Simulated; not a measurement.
## Electronic structure of Ti8O13 in real space

Ti8O13, 63 atoms, a = 7.73 Å, b = 7.73 Å, c = 13.97 Å, α = 90.00°, β = 90.00°, γ = 120.00°.

Space group R-3; a cell that goes back to a database of computed crystals (as listed there, or changed since), not necessarily the ambient phase; computed without spin polarisation.

The calculation used DFT r2SCAN, scalar-relativistic, plane waves, PAW.

Core electrons are frozen (PAW), and the valence fields are smoothed inside the atomic spheres.

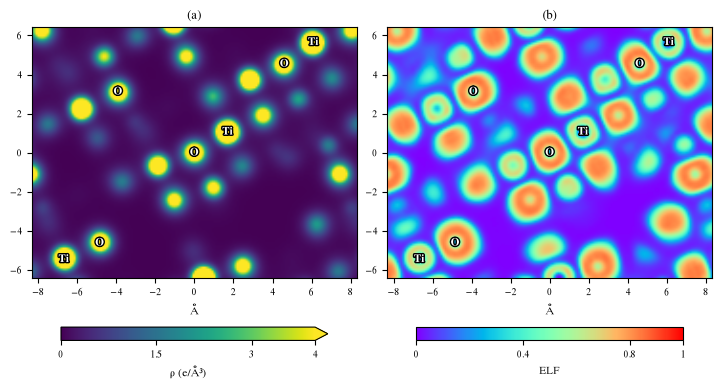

Figure 1. (a) valence pseudo-density; (b) electron localisation function on the (111) plane of the conventional cell.

What does the map show?

The plane passes through Ti and O nuclei.
Atoms just off the plane (Ti, 0.3 Å away and O, 0.3 Å away) can leave unmarked features too.
Ti–O (1.86 Å): the density is about 0.9 e/Å³ at the midpoint; the ELF peaks at about 0.80 in the valence shell of O, 0.6 Å from its nucleus, and is about 0.25 at the midpoint (no localised pair shows between them).
Ti–O (2.01 Å): the density is about 0.58 e/Å³ at the midpoint; the ELF peaks at about 0.85 in the valence shell of O, 0.6 Å from its nucleus, and is about 0.15 at the midpoint: no shared electron pair shows on this line.
Ti–O (2.04 Å): the density is about 0.57 e/Å³ at the midpoint; the ELF peaks at about 0.80 in the valence shell of O, 0.6 Å from its nucleus, and is about 0.15 at the midpoint: no localised pair shows between them.
The density dies away to nearly zero in the voids.
The features right at Ti lie inside the PAW spheres, where the map follows smoothed inner orbitals and isn't to be read closely.

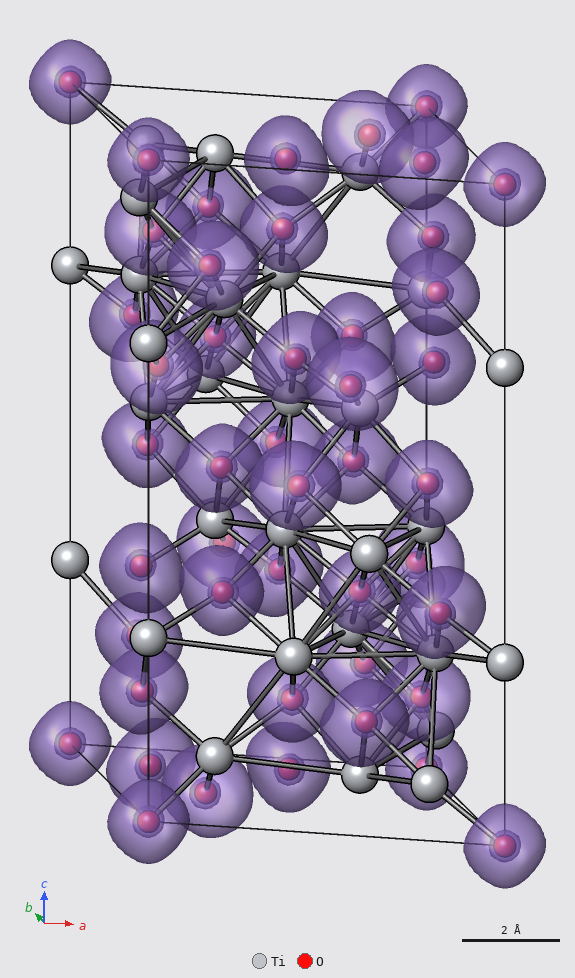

Figure 2. Isosurface of the electron localisation function at 0.65 (purple), seen slightly off an axis. Core shells and regions of very low density are left out. Sticks mark near contacts.

What do the ELF domains correspond to?

The ELF exceeds this value in 39 regions wrapped around O (the valence shell of each), counted in one cell of 63 atoms. Any copies at cell faces, edges or corners count once. Profiles from the grid: Ti–Ti (2.87 Å): the ELF is about 0.15 at the midpoint; no shared electron pair shows on this line.

Time and hardware: the r2SCAN cell relaxation behind this (21 atoms in its input) took 5.3 min of wall time on 4 threads of virtual AMD Turin (Zen 5), with a peak memory of 2.1 GiB. The command was `dft run input.yaml --threads 4 --pin off --max-ram 10240MiB --backend cpu --events-out ev --progress --plain --runs-dir out`. The host was shared with other jobs. The program was a development build.
